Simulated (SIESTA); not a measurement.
# Energy of NaCl along an even scaling of the cell

System: NaCl (2 atoms in the cell).
Method: Kohn-Sham DFT of a periodic cell, PBEsol, PseudoDojo 0.4 standard, converted to PSML, no spin polarisation (SIESTA 5.4.2).

The 7 runs differ only in the geometry, by an even scaling of the cell at fixed fractional positions. The structure derives from a Materials Project entry.

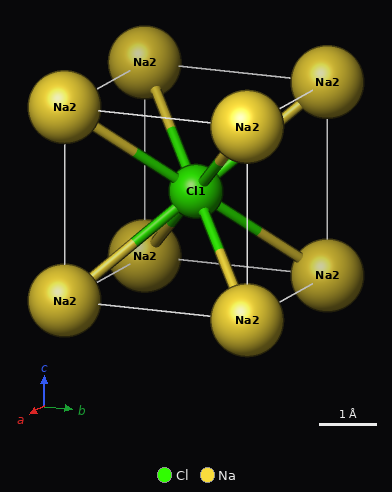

Figure 1. The structure of run 4 (ball-and-stick view of the cell of the calculation, seen slightly off an axis; atoms are numbered from 1 in the order of the input). An atom can appear more than once, as a periodic image.

**Input of run 4**
```
SystemName                      NaCl
SystemLabel                     NaCl
NumberOfSpecies                 2
NumberOfAtoms                   2
%block ChemicalSpeciesLabel
  1  17 Cl
  2  11 Na
%endblock ChemicalSpeciesLabel

LatticeConstant                 1.0 Ang
%block LatticeVectors
     3.5021900000     0.0000000000     0.0000000000
     0.0000000000     3.5021900000     0.0000000000
     0.0000000000     0.0000000000     3.5021900000
%endblock LatticeVectors
AtomicCoordinatesFormat         Fractional
%block AtomicCoordinatesAndAtomicSpecies
     0.5000000000     0.5000000000     0.5000000000  1  Cl
     0.0000000000     0.0000000000     0.0000000000  2  Na
%endblock AtomicCoordinatesAndAtomicSpecies

%block kgrid.MonkhorstPack
    8   0   0  0.0
    0   8   0  0.0
    0   0   8  0.0
%endblock kgrid.MonkhorstPack
XC.Functional                   GGA
XC.Authors                      PBEsol
PAO.BasisSize                   DZP
PAO.EnergyShift                 0.003 Ry
Mesh.Cutoff                     800 Ry
OccupationFunction              FD
ElectronicTemperature           0.05 eV
MaxSCFIterations                120
SCF.MustConverge                false
SCF.Mixer.Method                Pulay
SCF.Mixer.Weight                0.25
SCF.Mixer.History               8
SCF.DM.Tolerance                5.0e-05
SCF.H.Tolerance                 1.0e-03 eV
WriteForces                     true
Charge.Mulliken                 end
%block PAO.Basis
  Na 4
  n=2 0 2
    2.925 0.000
  n=3 0 2
    9.500 0.000
  n=2 1 2
    3.442 0.000
  n=3 1 1
    9.500
%endblock PAO.Basis
```

Command:
```bash
siesta NaCl.fdf > NaCl.out 2>&1
```

Run 6 differs from it as follows:
```diff
-     3.5021900000     0.0000000000     0.0000000000
-     0.0000000000     3.5021900000     0.0000000000
-     0.0000000000     0.0000000000     3.5021900000
+     3.5482767325     0.0000000000     0.0000000000
+     0.0000000000     3.5482767325     0.0000000000
+     0.0000000000     0.0000000000     3.5482767325
```

**Results, with one run withheld**

```csv
run,volume per atom (Å³),"free energy per atom, from the lowest run given (meV)",pressure (GPa),gap on the mesh (eV)
1,20.189,0.00,0.20,4.09
2,20.619,0.33,−0.44,4.01
3,21.048,2.34,−1.05,3.94
4,21.478,5.87,−1.56,3.88
5,21.907,10.68,−2.01,3.81
6,22.337,?,?,?
7,22.766,23.79,−2.81,3.70
```

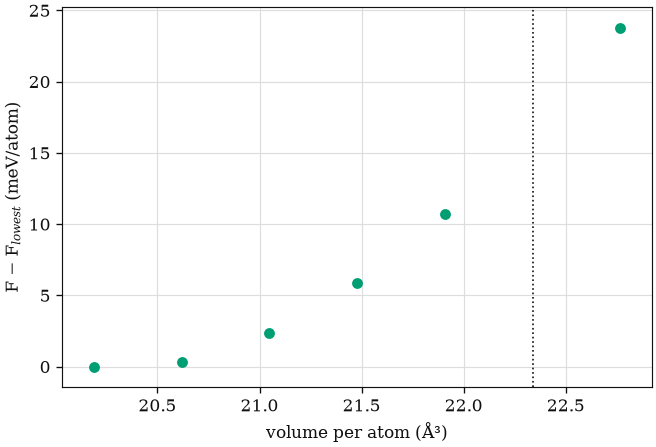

Figure 2. Free energy per atom of the runs given; the dotted line marks run 6.

Fit the runs given and predict run 6.

A cubic polynomial in V^(−2/3) (the Birch–Murnaghan form), fitted to the 6 runs given, misses them by at most 0.01 meV per atom. With x = V^(−2/3) − 0.13011 Å⁻², it reads F = 4.296 − 2093.4 x + 2.4775e+05 x² + 4.8689e+05 x³ (meV per atom). At run 6 it gives 16.72 meV per atom, and the run itself gives 16.75. The slope of the fit gives a pressure −dF/dV of −2.45 GPa there, and the run prints −2.43 GPa. The fit has its minimum at 20.322 Å³ per atom, where V d²F/dV² gives 32.1 GPa: the bulk modulus at this level, since symmetry fixes the shape and the positions. The gap on the mesh goes, without turning, from 4.09 eV in run 1 to 3.70 eV in run 7; run 6 has 3.76 eV. These are gaps of this functional on this mesh, which can miss the band edges; they aren't the measured gap.

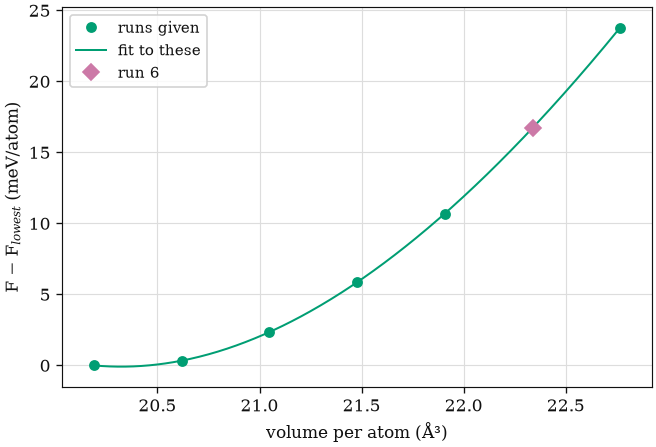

Figure 3. The fit and the withheld run.

**Some lines of the output (run 6)**
```
[...]
outcell: Cell volume (Ang**3)        :     44.6738
stepf: Fermi-Dirac step function
siesta: Etot    =     -1689.723911
siesta: FreeEng =     -1689.723911
        iscf     Eharris(eV)        E_KS(eV)     FreeEng(eV)     dDmax    Ef(eV) dHmax(eV)
siesta: E_KS(eV) =            -1689.8740
siesta: E_KS - E_eggbox =     -1689.8740
siesta: Etot    =     -1689.873965
siesta: FreeEng =     -1689.873965
siesta:         Fermi =      -5.129484
siesta: Cell volume =         44.673754 Ang**3
    Orbital volume contribution        =           2.098699 eV
```

Notes: Points of doubt noted for this run: mulliken charges of long orbitals. With a small basis of atomic orbitals these values can differ much from converged plane-wave results.

Timing: 7 timed runs behind this (PBEsol single point; inputs of 2 atoms) took 34 to 42 s of wall time each (median 39 s), on one thread of AMD EPYC 7R43 (Zen 3). The hosts were shared with other jobs.
